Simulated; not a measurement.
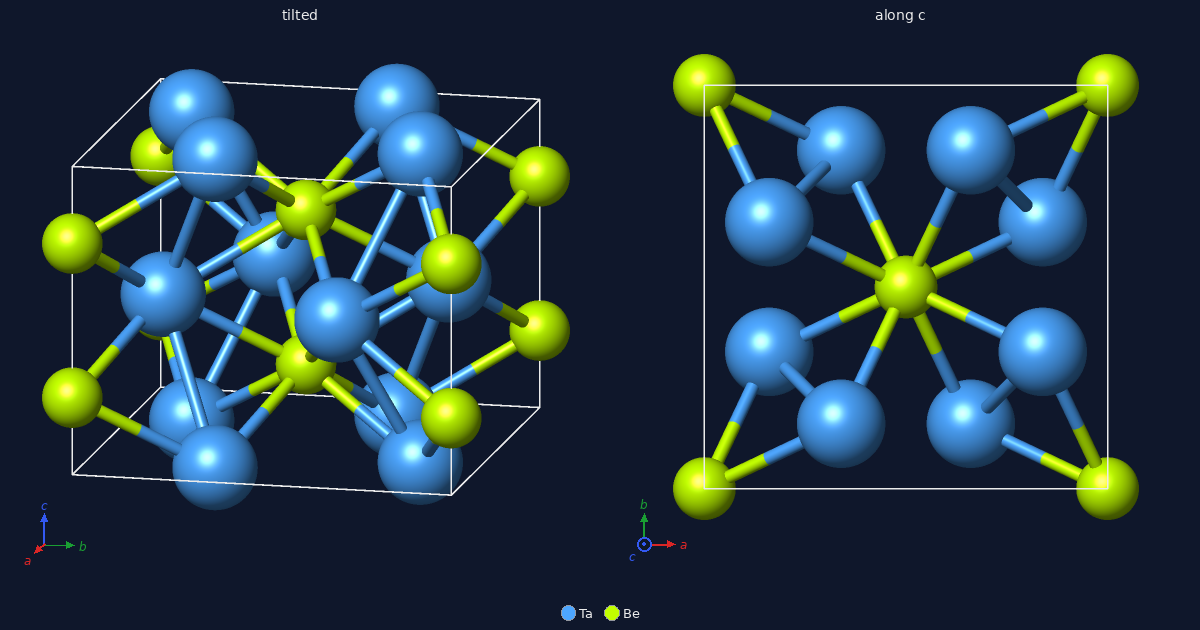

A ball-and-stick rendering, viewed slightly off an axis and along the c axis. The lines enclose the conventional unit cell; boundary atoms appear with their images. Cell: a = 6.03 Å, b = 6.03 Å, c = 4.91 Å, α = 90.00°, β = 90.00°, γ = 90.00°.

Origin of the cell: a structure listed in the Materials Project. Earlier steps of the study may have refined or changed the cell and positions. The program was used for an electronic-structure calculation on it.

What is this?

Answer. The solid is Ta₂Be. The lattice is body-centred tetragonal and the space group I4/mcm (No. 140). Atoms per cell: 12 (8 Ta, 4 Be). The Ta atoms are each bonded to four Be and three Ta (about 2.6 Å to Be, 2.7 to 2.9 Å to Ta). Each Be atom has eight Ta at about 2.6 Å around it. Some metal-metal contacts may not be counted. The bonds build a three-dimensional framework.

Computational set-up: unnamed code, DFT PBEsol, scalar-relativistic, plane waves, PAW, plane waves up to 420 eV, k-points about 0.16 Å⁻¹ apart, Gaussian smearing of 0.1 eV, no spin polarisation.

Does it come out as a metal, or with a gap?

Answer. No gap: in this calculation bands cross the Fermi level.

How charged are the atoms, by the Bader scheme?

Answer. Ta +0.10 e; Be -0.20 e.

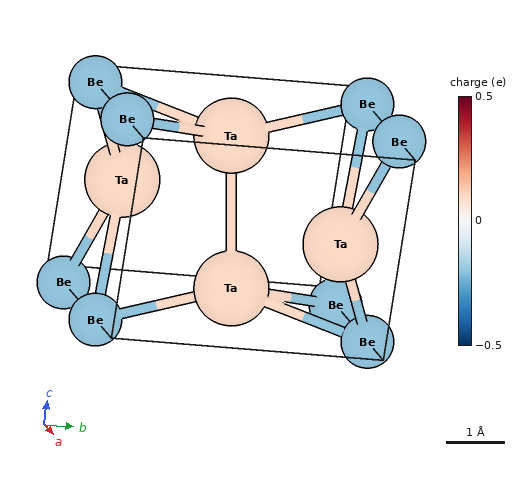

The atoms coloured by those charges. The run's cell of 6 atoms is drawn in a reduced setting, so axes and origin can differ from the first picture.

Is the structure in equilibrium?

Answer. No. The largest force is 0.06 eV/Å, on Ta. The pressure is -5.5 GPa, so the cell would contract.

Run time: the PBEsol single point behind this (6 atoms in its input) took 86 s (wall time) on one thread (processor not recorded). The program was a development build.
